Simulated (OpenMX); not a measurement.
## A series of single points on KF

System: KF (Pm-3m, 2 atoms in the cell).
Method: Kohn-Sham DFT of a periodic cell, PBE, OpenMX 2013 PBE set, no spin polarisation (OpenMX 3.8.5).

The 7 runs differ only in the geometry, by an even scaling of the cell at fixed fractional positions. The structure derives from a Materials Project entry.

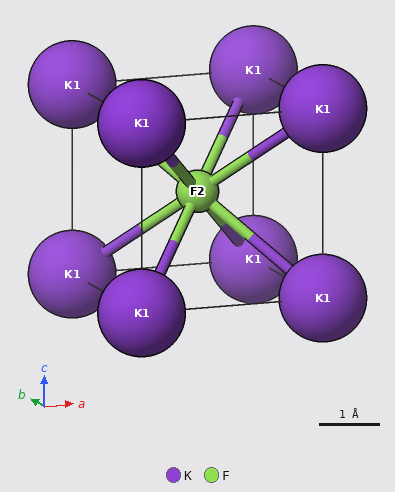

Figure 1. The structure of run 4 (ball-and-stick view of the cell of the calculation, seen slightly off an axis; atoms are numbered from 1 in the order of the input).

## Input of run 4
```
System.CurrrentDirectory             ./
System.Name                          KF
DATA.PATH                            ./DFT_DATA13
level.of.stdout                      1
level.of.fileout                     0
Species.Number                       2
<Definition.of.Atomic.Species
  K   K10.0-s3p2d1           K_PBE13
  F   F6.0-s2p2d1            F_PBE13
Definition.of.Atomic.Species>

Atoms.Number                         2
Atoms.SpeciesAndCoordinates.Unit     FRAC
<Atoms.SpeciesAndCoordinates
    1  K     0.0000000000    0.0000000000    0.0000000000   4.500  4.500
    2  F     0.5000000000    0.5000000000    0.5000000000   3.500  3.500
Atoms.SpeciesAndCoordinates>

Atoms.UnitVectors.Unit               Ang
<Atoms.UnitVectors
     3.2589550000    0.0000000000    0.0000000000
     0.0000000000    3.2589550000    0.0000000000
     0.0000000000    0.0000000000    3.2589550000
Atoms.UnitVectors>

scf.XcType                           GGA-PBE
scf.SpinPolarization                 off
scf.ElectronicTemperature            580.226
scf.energycutoff                     400.0
scf.maxIter                          100
scf.EigenvalueSolver                 band
scf.Kgrid                            9 9 9
scf.Mixing.Type                      rmm-diisk
scf.Init.Mixing.Weight               0.05
scf.Min.Mixing.Weight                0.001
scf.Max.Mixing.Weight                0.3
scf.Mixing.History                   25
scf.Mixing.StartPulay                8
scf.criterion                        1.0e-8
scf.stress.tensor                    on
MD.Type                              nomd
```

Command:
```bash
openmx KF.dat -nt 1 > KF.std
```

Lattice vectors (Å) and fractional positions of run 4:
```
   3.258955    0.000000    0.000000
   0.000000    3.258955    0.000000
   0.000000    0.000000    3.258955
K   0.000000  0.000000  0.000000
F   0.500000  0.500000  0.500000
```

Run 3 has the same physical settings and fractional positions; its lattice vectors (Å) are:
```
   3.237082    0.000000    0.000000
   0.000000    3.237082    0.000000
   0.000000    0.000000    3.237082
```

## Results, with one run withheld

```csv
run,volume per atom (Å³),"free energy per atom, from the lowest run given (meV)",gap on the mesh (eV)
1,16.268,6.19,6.70
2,16.614,2.47,6.54
3,16.960,?,?
4,17.306,0.00,6.24
5,17.652,0.95,6.10
6,17.999,3.13,5.97
7,18.345,6.42,5.85
```

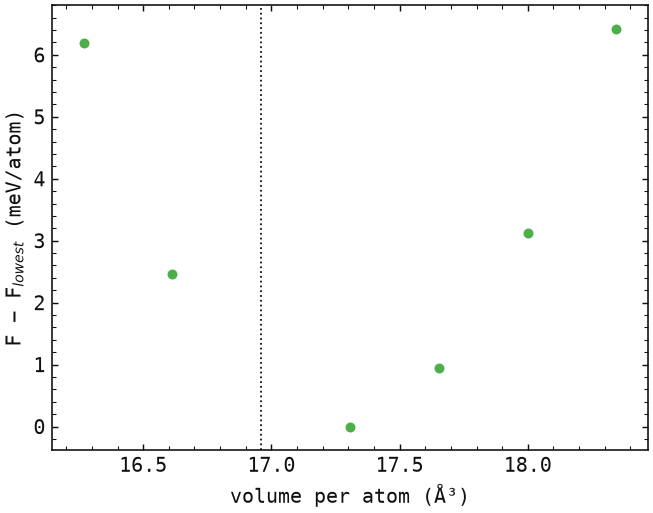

Figure 2. Free energy per atom of the runs given; the dotted line marks run 3.

What should run 3 give?

A cubic polynomial in V^(−2/3) (the Birch–Murnaghan form), fitted to the 6 runs given, misses them by at most 0.01 meV per atom. With x = V^(−2/3) − 0.14928 Å⁻², it reads F = 0.040514 − 197.73 x + 1.7549e+05 x² + 2.7048e+05 x³ (meV per atom). At run 3 it gives 0.46 meV per atom, and the run itself gives 0.47. The fit has its minimum at 17.240 Å³ per atom, where V d²F/dV² gives 32.6 GPa: the bulk modulus at this level, since symmetry fixes the shape and the positions. The gap on the mesh goes, without turning, from 6.70 eV in run 1 to 5.85 eV in run 7; run 3 has 6.38 eV. These are gaps of this functional on this mesh, which can miss the band edges; they aren't the measured gap.

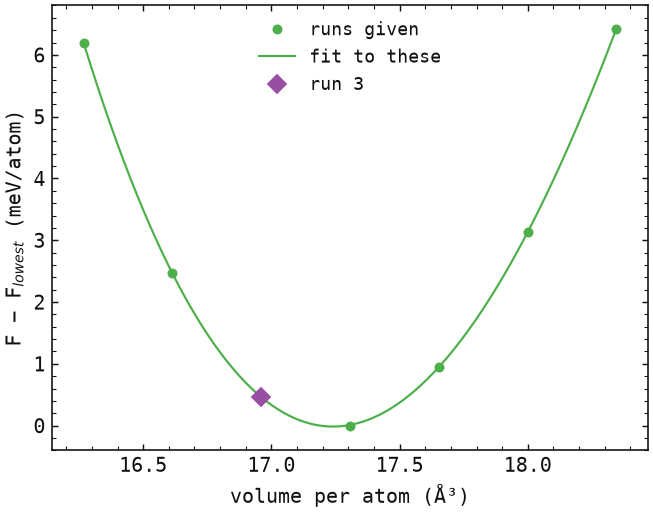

Figure 3. The fit and the withheld run.

## Some lines of the output (run 3)
```
[...]
  Cell_Volume =    228.906262382179 (Bohr^3)
        Total energy (Hartree) at MD = 1
   kloop=0
   kloop=1
   kloop=364
```

Notes: With a small basis of atomic orbitals these values can differ much from converged plane-wave results.

Time and hardware: 7 timed runs behind this (PBE single point; inputs of 2 atoms) needed 1.8 to 2.3 min of wall time each (median 1.9 min), on one thread of Arm Neoverse V2. The hosts were shared, so the times are rough.
